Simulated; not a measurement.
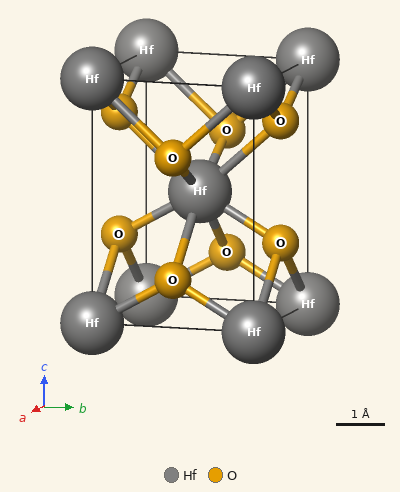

**Figure 1.** The structure as given in the input (ball-and-stick view of the cell of the calculation, seen slightly off an axis).

# Geometry relaxation of HfO2 (part 1 of 2)

The run: geometry relaxation of HfO2 (6 atoms in the cell). Method and program: DFT PBE, scalar-relativistic, plane waves, PAW, no spin polarisation.

The structure derives from a Materials Project entry. It belongs to a series of runs on one base structure; here: uniaxial strain along a, b, c and atoms relaxed: +1.5 %.

### Input
```yaml
crystal:
  lattice:
    - [3.6583693558, 0.0, 0.0]
    - [0.0, 3.5907886411, 0.0]
    - [0.0, 0.0, 5.244227386]
  atoms:
    - { symbol: Hf, position: [0.5, 0.5, 0.5] }
    - { symbol: Hf, position: [0.0, 0.0, 0.0] }
    - { symbol: O, position: [0.0, 0.5, 0.6932520948] }
    - { symbol: O, position: [0.5, 0.0, 0.8067479052] }
    - { symbol: O, position: [0.5, 0.0, 0.3067479052] }
    - { symbol: O, position: [0.0, 0.5, 0.1932520948] }
basis:
  ecutwfc: 420
kpoints:
  mp_grid: { grid: [6, 6, 4] }
hamiltonian:
  xc: pbe
scf:
  occupations: { method: gaussian, width: 0.02 }
output:
  forces: true
  stress: true
  eigenvalues: true
  write_density: true
  write_potential: true
  elf: true
  volumetric_format: npy
relax:
  adjacent_minimum: "off"
  f_tol: 0.008
  max_steps: 40
  cell: { stress_tol: 0.015, fix: [a, angles] }
```

Run on 1 thread of Arm Neoverse V2, 128 GiB of memory available, shared host.

Command:
```bash
dft run input.yaml --threads 1 --pin off --max-ram 2560MiB --backend cpu --events-out ev --progress --plain --runs-dir out
```

### Log
```
Engine: dft, aarch64-unknown-linux-gnu
Pseudopotentials: kind: paw
Pseudopotential: Hf, paw, valence charge 26, recommended cutoff 420 eV (normal), Hf.paw
Pseudopotential: O, paw, valence charge 6, recommended cutoff 420 eV (normal), O.paw
Functional definition: PBE
  parameter kappa = 0.804
  parameter beta = 0.06672455060314922
  exchange = pbe_x(kappa = kappa, mu = beta*pi^2/3)
  correlation = pbe_c(beta = beta)
Crystal: 6 atoms, lattice volume = 68.890 Å³
Basis set: ecut = 420 eV, 1341 PW (Γ), exchange–correlation on 50×50×72 points (8 copies of the dense FFT grid, shifted against one another)
Bands: 46, of which v1, the nominal top of the filled ones, is band 38 counted from 1 (37 counted from 0)
Symmetry: 8 space group operations
Space group: Pmmn (ITA 59), of the structure as read, at distance tolerance 4.1e-5 Å
k-points: 48 of 144
Non-local potential: Hf, projectors of the file, l = 0: 3, l = 1: 2, l = 2: 2, l = 3: 3
Non-local potential: O, projectors of the file, l = 0: 2, l = 1: 2, l = 2: 1
PAW form: soft (Blöchl's): semilocal exchange-correlation on the pseudo side does not see the compensation charge
PAW one-centre angular grid: Hf, 590 points (default); XC on 64 Gauss nodes
PAW one-centre angular grid: O, 110 points (default); XC on 64 Gauss nodes
Initial density: superposition of atomic densities (neutral atoms: chi_scale 0, normalization atom), corrected by the library's trained network
Initial wavefunctions: pseudopotential atomic-orbital guess
Functional: x = pbe(κ = 0.804, μ = 0.2195149727645171), c = pbe(β = 0.06672455060314922)
SCF iter   1: F=—  HF=-33723.022473 eV  |F-HF|=—  |Δ(HF+E_count)|=         —  Δρ=2.98e-3  dr2=1.55e-3  ethr=1.77e-3  ⟨swp⟩=6.1  Hψ=7026  notcnv=0
preconditioner: auto → Resta (q_TF=auto, 2.773 Å⁻¹)  ε∞=5.4  [insulator: Δε(μ)=4.594 eV  Ē_g=18.121 eV  σ=0.020 eV  W_gap=1.00  n_scr=28 (ndim 8)  ℏωp=38.0 eV  f_vac=0.063  D(μ)=0.00/eV (n_scr^D=0)  ε∞_Penn≈5.4]
SCF iter   2: F=—  HF=-33723.023564 eV  |F-HF|=—  |Δ(HF+E_count)|=   1.09e-3  Δρ=1.58e-3  dr2=5.24e-4  ethr=2.04e-6  ⟨swp⟩=2.5  Hψ=4491  notcnv=0  defer=75
SCF iter   3: F=—  HF=-33723.024017 eV  |F-HF|=—  |Δ(HF+E_count)|=   4.53e-4  Δρ=4.52e-4  dr2=1.08e-4  ethr=6.89e-7  ⟨swp⟩=2.0  Hψ=3642  notcnv=0  defer=75
SCF iter   4: F=—  HF=-33723.023978 eV  |F-HF|=—  |Δ(HF+E_count)|=   3.84e-5  Δρ=1.38e-4  dr2=1.13e-5  ethr=1.42e-7  ⟨swp⟩=2.1  Hψ=3615  notcnv=0  defer=75
SCF iter   5: F=—  HF=-33723.023865 eV  |F-HF|=—  |Δ(HF+E_count)|=   1.14e-4  Δρ=6.38e-5  dr2=3.11e-6  ethr=1.48e-8  ⟨swp⟩=2.9  Hψ=3807  notcnv=0  defer=75
SCF iter   6: F=—  HF=-33723.023867 eV  |F-HF|=—  |Δ(HF+E_count)|=   2.38e-6  Δρ=2.75e-5  dr2=5.99e-7  ethr=4.10e-9  ⟨swp⟩=2.0  Hψ=3487  notcnv=0  defer=75
SCF iter   7: F=—  HF=-33723.023867 eV  |F-HF|=—  |Δ(HF+E_count)|=   2.85e-7  Δρ=1.43e-5  dr2=1.11e-7  ethr=7.88e-10  ⟨swp⟩=2.0  Hψ=3466  notcnv=0  defer=75
SCF iter   8: F=-33723.023867 eV  HF=-33723.023867 eV  |F-HF|=5.24e-9  |Δ(HF+E_count)|=   1.28e-7  Δρ=5.01e-6  dr2=1.16e-8  ethr=1.32e-10  ⟨swp⟩=11.2  Hψ=14597  notcnv=0
SCF 1 converged in 8 iterations: F = -33723.023867 eV  dr2 = 1.16e-8
  greatest PAW one-centre occupation: 0.999 electrons in one spin orbital (limit 2), on the Hf atom at site 1 (counted from 0), in its partial waves of l = 0
relax step   1: F+E_penalty+E_count = -33723.02386733 eV  Δ(F+E_penalty+E_count) = +0.000e0 eV  max|allowed force component| = 3.694e-1 eV/Å  Δτ_max = 0.0000 Å  P = -1.819 GPa  Ω = 68.890 Å³  fix = [a, alpha, beta, gamma]  reactions: a -5.061 GPa  (8 SCF iters, dr2 threshold 1.00e-7 eV, accepted)
Crystal: 6 atoms, lattice volume = 68.706 Å³
Basis set: ecut = 420 eV, 1339 PW (Γ), exchange–correlation on 50×50×72 points (8 copies of the dense FFT grid, shifted against one another)
Initial density: handed on by an earlier stage of this run
Initial wavefunctions: those handed on with the density
iter 1 solved again at ethr=7.34e-6 eV; its pass at ethr=3.10e-3 eV (dr2=5.58e-3 eV) is discarded
SCF iter   1: F=—  HF=-33723.029817 eV  |F-HF|=—  |Δ(HF+E_count)|=         —  Δρ=4.03e-3  dr2=5.62e-3  ethr=7.34e-6  ⟨swp⟩=2.0  Hψ=10038  notcnv=0
preconditioner: auto → Resta (q_TF=auto, 2.775 Å⁻¹)  ε∞=5.4  [insulator: Δε(μ)=4.534 eV  Ē_g=18.141 eV  σ=0.020 eV  W_gap=1.00  n_scr=28 (ndim 8)  ℏωp=38.0 eV  f_vac=0.063  D(μ)=0.00/eV (n_scr^D=0)  ε∞_Penn≈5.4]
SCF iter   2: F=—  HF=-33723.028655 eV  |F-HF|=—  |Δ(HF+E_count)|=   1.16e-3  Δρ=1.93e-3  dr2=9.51e-4  ethr=7.34e-6  ⟨swp⟩=2.2  Hψ=3234  notcnv=0
SCF iter   3: F=—  HF=-33723.028485 eV  |F-HF|=—  |Δ(HF+E_count)|=   1.70e-4  Δρ=6.34e-4  dr2=1.34e-4  ethr=1.25e-6  ⟨swp⟩=2.0  Hψ=3866  notcnv=0
SCF iter   4: F=—  HF=-33723.028352 eV  |F-HF|=—  |Δ(HF+E_count)|=   1.33e-4  Δρ=1.55e-4  dr2=1.20e-5  ethr=1.77e-7  ⟨swp⟩=2.0  Hψ=3323  notcnv=0
SCF iter   5: F=—  HF=-33723.028356 eV  |F-HF|=—  |Δ(HF+E_count)|=   4.80e-6  Δρ=4.31e-5  dr2=1.69e-6  ethr=1.58e-8  ⟨swp⟩=2.2  Hψ=3948  notcnv=0
SCF iter   6: F=-33723.028356 eV  HF=-33723.028356 eV  |F-HF|=5.45e-8  |Δ(HF+E_count)|=   2.76e-9  Δρ=2.36e-5  dr2=4.94e-7  ethr=7.89e-10  ⟨swp⟩=10.5  Hψ=19035  notcnv=0
SCF 2 converged in 6 iterations: F = -33723.028356 eV  dr2 = 4.94e-7
relax step   2: F+E_penalty+E_count = -33723.02835642 eV  Δ(F+E_penalty+E_count) = -4.489e-3 eV  max|allowed force component| = 1.632e-1 eV/Å  Δτ_max = 0.0151 Å  P = -1.086 GPa  Ω = 68.706 Å³  energy of the carried Pulay correction = +8.752e-4 eV  fix = [a, alpha, beta, gamma]  reactions: a -2.245 GPa  (6 SCF iters, dr2 threshold 6.00e-7 eV, accepted)
Crystal: 6 atoms, lattice volume = 68.681 Å³
iter 1 solved again at ethr=5.05e-7 eV; its pass at ethr=3.10e-3 eV (dr2=3.84e-4 eV) is discarded
SCF iter   1: F=—  HF=-33723.031289 eV  |F-HF|=—  |Δ(HF+E_count)|=         —  Δρ=1.13e-3  dr2=3.81e-4  ethr=5.05e-7  ⟨swp⟩=2.1  Hψ=9785  notcnv=0
preconditioner: auto → Resta (q_TF=auto, 2.775 Å⁻¹)  ε∞=5.4  [insulator: Δε(μ)=4.603 eV  Ē_g=18.141 eV  σ=0.020 eV  W_gap=1.00  n_scr=28 (ndim 8)  ℏωp=38.0 eV  f_vac=0.065  D(μ)=0.00/eV (n_scr^D=0)  ε∞_Penn≈5.4]
SCF iter   2: F=—  HF=-33723.031105 eV  |F-HF|=—  |Δ(HF+E_count)|=   1.84e-4  Δρ=5.66e-4  dr2=7.68e-5  ethr=5.01e-7  ⟨swp⟩=2.4  Hψ=3835  notcnv=0
SCF iter   3: F=—  HF=-33723.031104 eV  |F-HF|=—  |Δ(HF+E_count)|=   7.78e-7  Δρ=1.60e-4  dr2=9.52e-6  ethr=1.01e-7  ⟨swp⟩=2.1  Hψ=3821  notcnv=0
SCF iter   4: F=—  HF=-33723.031105 eV  |F-HF|=—  |Δ(HF+E_count)|=   2.92e-7  Δρ=4.68e-5  dr2=1.26e-6  ethr=1.25e-8  ⟨swp⟩=2.0  Hψ=3611  notcnv=0
SCF iter   5: F=-33723.031105 eV  HF=-33723.031105 eV  |F-HF|=7.42e-9  |Δ(HF+E_count)|=   4.53e-7  Δρ=1.31e-5  dr2=1.42e-7  ethr=7.89e-10  ⟨swp⟩=9.1  Hψ=15907  notcnv=0
SCF 3 converged in 5 iterations: F = -33723.031105 eV  dr2 = 1.42e-7
relax step   3: F+E_penalty+E_count = -33723.03110500 eV  Δ(F+E_penalty+E_count) = -2.749e-3 eV  max|allowed force component| = 1.647e-2 eV/Å  Δτ_max = 0.0066 Å  P = -1.016 GPa  Ω = 68.681 Å³  energy of the carried Pulay correction = +9.938e-4 eV  fix = [a, alpha, beta, gamma]  reactions: a -3.051 GPa  (5 SCF iters, dr2 threshold 6.00e-7 eV, accepted)
Crystal: 6 atoms, lattice volume = 68.697 Å³
iter 1 solved again at ethr=7.65e-8 eV; its pass at ethr=3.10e-3 eV (dr2=5.81e-5 eV) is discarded
SCF iter   1: F=—  HF=-33723.031228 eV  |F-HF|=—  |Δ(HF+E_count)|=         —  Δρ=3.77e-4  dr2=5.81e-5  ethr=7.65e-8  ⟨swp⟩=2.8  Hψ=9429  notcnv=0
preconditioner: auto → Resta (q_TF=auto, 2.775 Å⁻¹)  ε∞=5.4  [insulator: Δε(μ)=4.613 eV  Ē_g=18.142 eV  σ=0.020 eV  W_gap=1.00  n_scr=28 (ndim 8)  ℏωp=38.0 eV  f_vac=0.065  D(μ)=0.00/eV (n_scr^D=0)  ε∞_Penn≈5.4]
SCF iter   2: F=—  HF=-33723.031110 eV  |F-HF|=—  |Δ(HF+E_count)|=   1.18e-4  Δρ=2.18e-4  dr2=2.08e-5  ethr=7.64e-8  ⟨swp⟩=1.1  Hψ=2214  notcnv=0
SCF iter   3: F=—  HF=-33723.031110 eV  |F-HF|=—  |Δ(HF+E_count)|=   1.97e-7  Δρ=8.11e-5  dr2=4.04e-6  ethr=2.73e-8  ⟨swp⟩=2.0  Hψ=3472  notcnv=0
SCF iter   4: F=—  HF=-33723.031107 eV  |F-HF|=—  |Δ(HF+E_count)|=   2.40e-6  Δρ=1.96e-5  dr2=1.77e-7  ethr=5.31e-9  ⟨swp⟩=2.0  Hψ=3886  notcnv=0
SCF iter   5: F=-33723.031107 eV  HF=-33723.031107 eV  |F-HF|=2.09e-9  |Δ(HF+E_count)|=   9.36e-8  Δρ=7.66e-6  dr2=3.63e-8  ethr=8.59e-11  ⟨swp⟩=7.6  Hψ=13551  notcnv=0
SCF 4 converged in 5 iterations: F = -33723.031107 eV  dr2 = 3.63e-8
relax step   4: F+E_penalty+E_count = -33723.03110747 eV  Δ(F+E_penalty+E_count) = -2.473e-6 eV  max|allowed force component| = 4.509e-3 eV/Å  Δτ_max = 0.0029 Å  P = -0.892 GPa  Ω = 68.697 Å³  energy of the carried Pulay correction = +9.193e-4 eV  fix = [a, alpha, beta, gamma]  reactions: a -2.928 GPa  (5 SCF iters, dr2 threshold 6.53e-8 eV, accepted)
Crystal: 6 atoms, lattice volume = 68.725 Å³
iter 1 solved again at ethr=4.38e-9 eV; its pass at ethr=3.10e-3 eV (dr2=3.33e-6 eV) is discarded
SCF iter   1: F=—  HF=-33723.031101 eV  |F-HF|=—  |Δ(HF+E_count)|=         —  Δρ=7.10e-5  dr2=2.95e-6  ethr=4.38e-9  ⟨swp⟩=2.0  Hψ=9408  notcnv=0
preconditioner: auto → Resta (q_TF=auto, 2.774 Å⁻¹)  ε∞=5.4  [insulator: Δε(μ)=4.612 eV  Ē_g=18.139 eV  σ=0.020 eV  W_gap=1.00  n_scr=28 (ndim 8)  ℏωp=38.0 eV  f_vac=0.065  D(μ)=0.00/eV (n_scr^D=0)  ε∞_Penn≈5.4]
SCF iter   2: F=—  HF=-33723.030987 eV  |F-HF|=—  |Δ(HF+E_count)|=   1.15e-4  Δρ=3.62e-5  dr2=9.63e-7  ethr=3.88e-9  ⟨swp⟩=2.1  Hψ=3228  notcnv=0
SCF iter   3: F=—  HF=-33723.030987 eV  |F-HF|=—  |Δ(HF+E_count)|=   2.10e-7  Δρ=1.38e-5  dr2=1.36e-7  ethr=1.27e-9  ⟨swp⟩=2.1  Hψ=3429  notcnv=0
SCF iter   4: F=-33723.030987 eV  HF=-33723.030987 eV  |F-HF|=9.39e-9  |Δ(HF+E_count)|=   4.30e-8  Δρ=5.12e-6  dr2=1.97e-8  ethr=5.33e-11  ⟨swp⟩=8.2  Hψ=14198  notcnv=0
SCF 5 converged in 4 iterations: F = -33723.030987 eV  dr2 = 1.97e-8
relax step   5: F+E_penalty+E_count = -33723.03098655 eV  Δ(F+E_penalty+E_count) = +1.209e-4 eV  max|allowed force component| = 1.426e-4 eV/Å  Δτ_max = 0.0003 Å  P = -1.002 GPa  Ω = 68.725 Å³  energy of the carried Pulay correction = +7.849e-4 eV  fix = [a, alpha, beta, gamma]  reactions: a -3.015 GPa  (4 SCF iters, dr2 threshold 4.05e-8 eV, accepted)
Basis set: ecut = 420 eV, 1339 PW (Γ), exchange–correlation on 50×48×72 points (8 copies of the dense FFT grid, shifted against one another)
Initial wavefunctions: pseudopotential atomic-orbital guess (no wavefunctions were taken with the density)
iter 1 solved again at ethr=8.15e-8 eV; its pass at ethr=3.10e-3 eV (dr2=6.19e-5 eV) is discarded
SCF iter   1: F=—  HF=-33723.030495 eV  |F-HF|=—  |Δ(HF+E_count)|=         —  Δρ=6.40e-5  dr2=2.26e-7  ethr=8.15e-8  ⟨swp⟩=3.4  Hψ=13176  notcnv=0
preconditioner: auto → Resta (q_TF=auto, 2.774 Å⁻¹)  ε∞=5.4  [insulator: Δε(μ)=4.612 eV  Ē_g=18.140 eV  σ=0.020 eV  W_gap=1.00  n_scr=28 (ndim 8)  ℏωp=38.0 eV  f_vac=0.063  D(μ)=0.00/eV (n_scr^D=0)  ε∞_Penn≈5.4]
SCF iter   2: F=—  HF=-33723.030376 eV  |F-HF|=—  |Δ(HF+E_count)|=   1.20e-4  Δρ=3.29e-5  dr2=6.42e-8  ethr=2.97e-10  ⟨swp⟩=2.3  Hψ=4037  notcnv=0
SCF iter   3: F=—  HF=-33723.030379 eV  |F-HF|=—  |Δ(HF+E_count)|=   3.64e-6  Δρ=6.47e-6  dr2=6.53e-9  ethr=8.44e-11  ⟨swp⟩=2.0  Hψ=3940  notcnv=0
SCF iter   4: F=—  HF=-33723.030379 eV  |F-HF|=—  |Δ(HF+E_count)|=   9.31e-8  Δρ=1.36e-6  dr2=1.21e-9  ethr=8.59e-12  ⟨swp⟩=2.0  Hψ=4026  notcnv=0
SCF iter   5: F=—  HF=-33723.030379 eV  |F-HF|=—  |Δ(HF+E_count)|=   1.96e-9  Δρ=6.26e-7  dr2=3.52e-10  ethr=1.60e-12  ⟨swp⟩=2.2  Hψ=3012  notcnv=0
SCF iter   6: F=—  HF=-33723.030379 eV  |F-HF|=—  |Δ(HF+E_count)|=  5.68e-10  Δρ=5.06e-7  dr2=1.16e-10  ethr=1.00e-12  ⟨swp⟩=2.0  Hψ=3425  notcnv=0
SCF iter   7: F=—  HF=-33723.030379 eV  |F-HF|=—  |Δ(HF+E_count)|=    0.00e0  Δρ=1.76e-7  dr2=9.03e-12  ethr=1.00e-12  ⟨swp⟩=1.6  Hψ=2320  notcnv=0
SCF iter   8: F=-33723.030379 eV  HF=-33723.030379 eV  |F-HF|=1.46e-11  |Δ(HF+E_count)|=  1.46e-11  Δρ=4.04e-8  dr2=6.73e-13  ethr=1.00e-12  ⟨swp⟩=5.0  Hψ=9107  notcnv=0
SCF 6 converged in 8 iterations: F = -33723.030379 eV  dr2 = 6.73e-13
relax step   6: F+E_penalty+E_count = -33723.03037927 eV  Δ(F+E_penalty+E_count) = +6.073e-4 eV  max|allowed force component| = 2.982e-4 eV/Å  Δτ_max = 0.0000 Å  P = -1.021 GPa  Ω = 68.725 Å³  fix = [a, alpha, beta, gamma]  reactions: a -3.022 GPa  stress off target by 5.24e-2 GPa on what of the cell is left free  SCF on the basis re-selected at this cell (its energy is not comparable with the rows above)  (8 SCF iters)
basis re-selected at this cell: Δ(F+E_penalty+E_count) = +6.073e-4 eV, ΔP = -0.019 GPa vs the last step (what re-selecting the basis moved, of the pressure what is left beyond the Pulay correction that the steps carried, after the strain that the cell walked since its last selection, with what the two solves' SCF thresholds leave and, on support functions, any second-order correction that the steps lacked; it is no measure of the basis error at this ecutwfc). The dense FFT grid was sized anew with the basis: this SCF ran on 25×24×36 points, the steps before it on 25×25×36, so part of this shift can come from that change (see relax.cell in the input reference). This SCF's stress stands 5.24e-2 GPa from its target on what of the cell is left free (relax.cell.stress_tol is 1.50e-2 GPa) and its largest allowed force component is 2.98e-4 eV/Å (relax.f_tol is 8.00e-3 eV/Å): not within both, so this SCF does not close the relaxation
Crystal: 6 atoms, lattice volume = 68.721 Å³
iter 1 solved again at ethr=7.27e-10 eV; its pass at ethr=3.10e-3 eV (dr2=5.53e-7 eV) is discarded
SCF iter   1: F=—  HF=-33723.030531 eV  |F-HF|=—  |Δ(HF+E_count)|=         —  Δρ=3.34e-5  dr2=5.66e-7  ethr=7.27e-10  ⟨swp⟩=3.0  Hψ=9768  notcnv=0
SCF iter   2: F=—  HF=-33723.030401 eV  |F-HF|=—  |Δ(HF+E_count)|=   1.30e-4  Δρ=1.84e-5  dr2=1.71e-7  ethr=7.27e-10  ⟨swp⟩=2.0  Hψ=3839  notcnv=0
SCF iter   3: F=—  HF=-33723.030401 eV  |F-HF|=—  |Δ(HF+E_count)|=   3.25e-8  Δρ=6.08e-6  dr2=1.91e-8  ethr=2.25e-10  ⟨swp⟩=2.2  Hψ=3491  notcnv=0
SCF iter   4: F=-33723.030401 eV  HF=-33723.030401 eV  |F-HF|=4.87e-10  |Δ(HF+E_count)|=   4.23e-9  Δρ=1.63e-6  dr2=9.25e-10  ethr=9.03e-12  ⟨swp⟩=7.1  Hψ=12882  notcnv=0
SCF 7 converged in 4 iterations: F = -33723.030401 eV  dr2 = 9.25e-10
relax step   7: F+E_penalty+E_count = -33723.03040088 eV  Δ(F+E_penalty+E_count) = -2.161e-5 eV  max|allowed force component| = 7.607e-5 eV/Å  Δτ_max = 0.0001 Å  P = -0.998 GPa  Ω = 68.721 Å³  energy of the carried Pulay correction = +1.963e-5 eV  fix = [a, alpha, beta, gamma]  reactions: a -2.993 GPa  (4 SCF iters, dr2 threshold 6.86e-9 eV, accepted)
iter 1 solved again at ethr=8.34e-8 eV; its pass at ethr=3.10e-3 eV (dr2=6.34e-5 eV) is discarded
SCF iter   1: F=—  HF=-33723.030515 eV  |F-HF|=—  |Δ(HF+E_count)|=         —  Δρ=4.80e-6  dr2=5.75e-9  ethr=8.34e-8  ⟨swp⟩=3.3  Hψ=13179  notcnv=0
eigensolver tolerance schedule: the retry pair's looser diagonalisation over-reported the residual by 11017.35 of it (diagonalisation noise at 0.42 of the residual, at the tolerance the schedule requests for it); recorded, not acted on — ethr = c·dr2/N_el stays at c = 1.0e-1
SCF iter   2: F=—  HF=-33723.030386 eV  |F-HF|=—  |Δ(HF+E_count)|=   1.29e-4  Δρ=2.30e-6  dr2=2.07e-9  ethr=7.57e-12  ⟨swp⟩=3.2  Hψ=5845  notcnv=0
SCF iter   3: F=—  HF=-33723.030386 eV  |F-HF|=—  |Δ(HF+E_count)|=  2.18e-10  Δρ=1.27e-6  dr2=4.72e-10  ethr=2.73e-12  ⟨swp⟩=2.0  Hψ=2739  notcnv=0
SCF iter   4: F=—  HF=-33723.030386 eV  |F-HF|=—  |Δ(HF+E_count)|=  5.09e-10  Δρ=3.90e-7  dr2=6.55e-11  ethr=1.00e-12  ⟨swp⟩=2.9  Hψ=3688  notcnv=0
SCF iter   5: F=—  HF=-33723.030386 eV  |F-HF|=—  |Δ(HF+E_count)|=  5.09e-11  Δρ=1.48e-7  dr2=7.80e-12  ethr=1.00e-12  ⟨swp⟩=2.4  Hψ=3358  notcnv=0
SCF iter   6: F=-33723.030386 eV  HF=-33723.030386 eV  |F-HF|=0.00e0  |Δ(HF+E_count)|=    0.00e0  Δρ=9.73e-8  dr2=2.33e-12  ethr=1.00e-12  ⟨swp⟩=5.9  Hψ=10137  notcnv=0
SCF 8 converged in 6 iterations: F = -33723.030386 eV  dr2 = 2.33e-12
relax step   8: F+E_penalty+E_count = -33723.03038596 eV  Δ(F+E_penalty+E_count) = +1.492e-5 eV  max|allowed force component| = 7.604e-5 eV/Å  Δτ_max = 0.0000 Å  P = -0.998 GPa  Ω = 68.721 Å³  fix = [a, alpha, beta, gamma]  reactions: a -2.993 GPa  stress off target by 2.73e-3 GPa on what of the cell is left free  SCF on the basis re-selected at this cell (its energy is not comparable with the rows above)  (6 SCF iters)
```

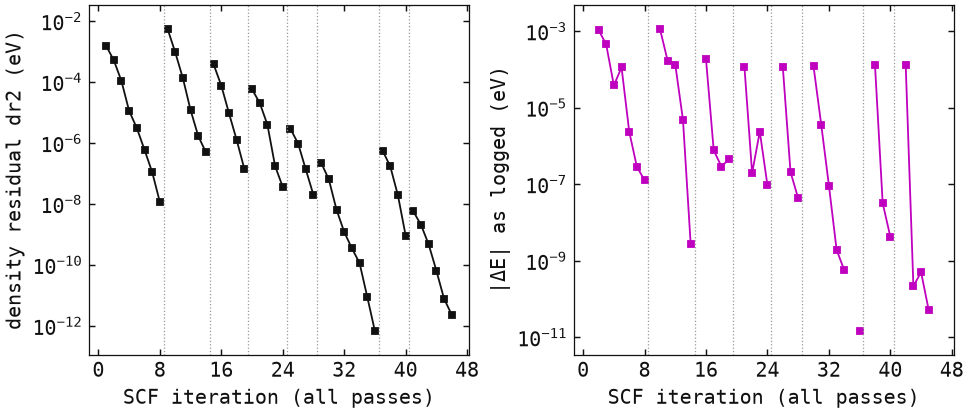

**Figure 2.** Convergence of the self-consistent field: density residual dr2 and size of the energy change against the SCF iteration. The dotted lines part the SCF passes of the relaxation: geometry steps, rejected trials and re-solves on a re-selected basis. The 8 passes take 4 to 8 iterations each, 46 in all.

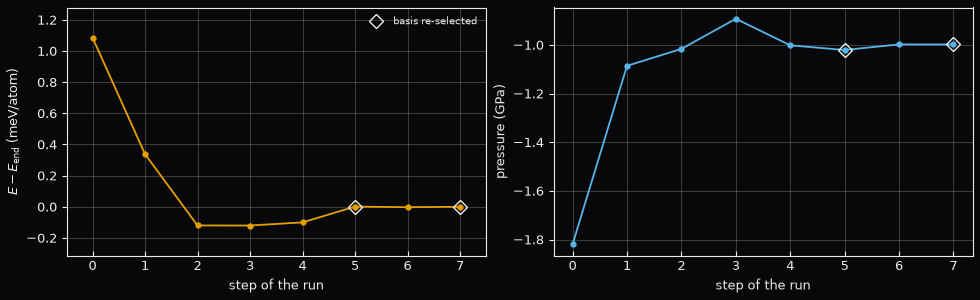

**Figure 3.** Progress of the relaxation, step by step (the first geometry is step 0 here and step 1 in the log).

Run time: the PBE cell relaxation behind this (6 atoms in its input) needed 74 s (wall time) on one thread of Arm Neoverse V2. The machine was shared, and the program was a development build.
